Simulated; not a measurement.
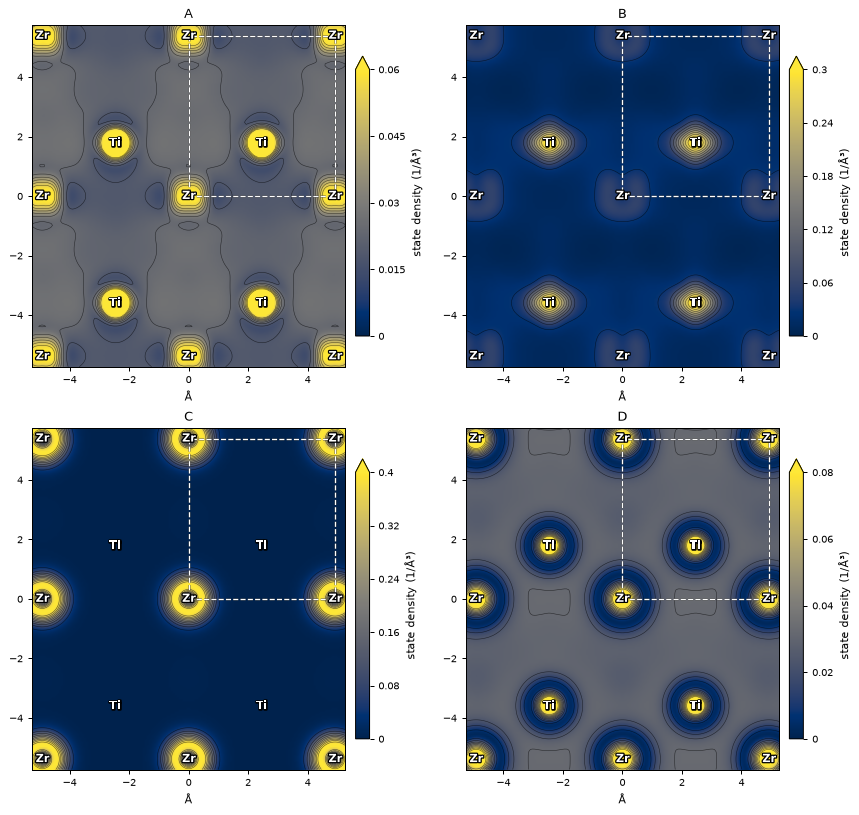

ZrTi: densities of the states in four energy windows, on the (110) plane of the conventional cell.

Space group P-6m2; the calculation finds a residual pressure of about −4 GPa at this fixed cell. The cell comes from a database of computed structures, not from a measurement.

Method: DFT PBEsol, scalar-relativistic, plane waves, PAW.

In a PAW calculation such maps are meaningful between the atoms, not at the nuclei.

### Match the panels to the energy ranges (zero at the Fermi level): −27.0 to −26.0 eV, −5.8 to −3.9 eV, −3.9 to −1.9 eV and −0.25 to +0.25 eV.

Panel A: −3.9 to −1.9 eV, the middle third of the occupied valence band, mainly Zr 4d (40 %), Ti 3d (20 %) and Ti 4s (20 %).
Panel B: −0.25 to +0.25 eV, the states at the Fermi level, mainly Ti 3d (50 %) and Zr 4d (45 %).
Panel C: −27.0 to −26.0 eV, a separate group of bands (semicore or deep states), mainly Zr 4p (over 95 %).
Panel D: −5.8 to −3.9 eV, the lower third of the occupied valence band, mainly Ti 4s (45 %) and Zr 5s (45 %).
The characters are Löwdin shares on a minimal set of atomic orbitals.

Time and hardware: of two timed runs behind this (inputs of 2 atoms), the shorter took 12 s of wall time and the longer 24 s, on one thread of Arm Neoverse N1. Launch command: `dft run input.yaml --threads 1 --pin off --max-ram 2560MiB --backend cpu --events-out ev --progress --plain --runs-dir out`. The hosts were shared, and the program was a development build.
